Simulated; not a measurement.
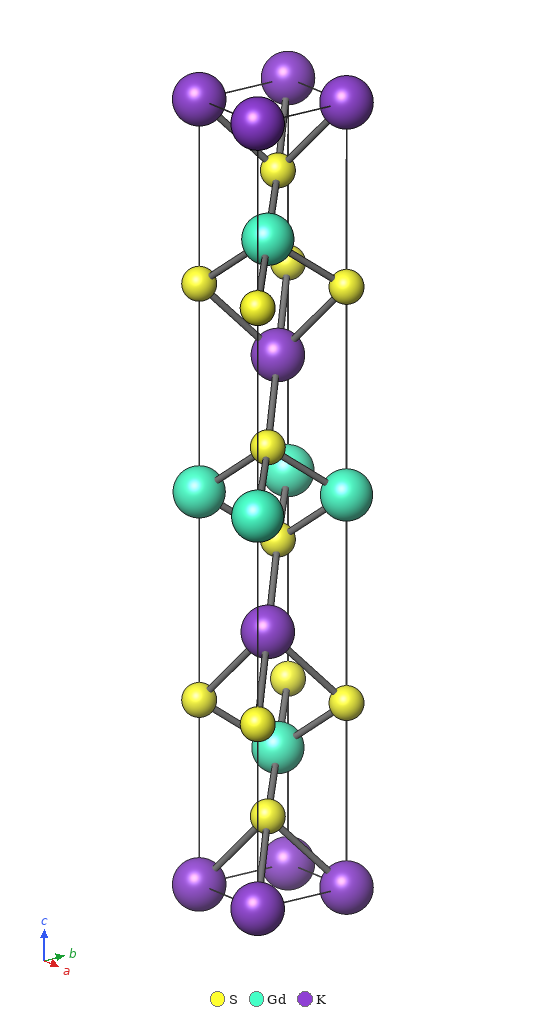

The figure gives a ball-and-stick picture of the atoms, viewed slightly off an axis. Atoms at the boundary of the conventional unit cell (the box) are drawn once for each face, edge or corner they touch.

Pairs joined by sticks: Gd–S up to 3.51 Å, K–S up to 4.00 Å (cut-off distances).

Determine the stoichiometry.

Answer. KGdS$_{2}$. The cell holds 3 K, 3 Gd, 6 S, counting shared atoms by their share.

State the space group and its number.

Answer. R-3m (No. 166), with S on 6c, Gd on 3b and K on 3a.

Which textbook structure type do you recognise?

Answer. Α-NaFeO₂ type.

Starting structure: a measured structure from the Crystallography Open Database. Earlier steps of the study may have refined or changed the cell and positions. It went into a calculation with the program.

The run behind this (8 atoms in its input) took 14 s (wall time) on 2 threads (processor not recorded). The program was a development build.
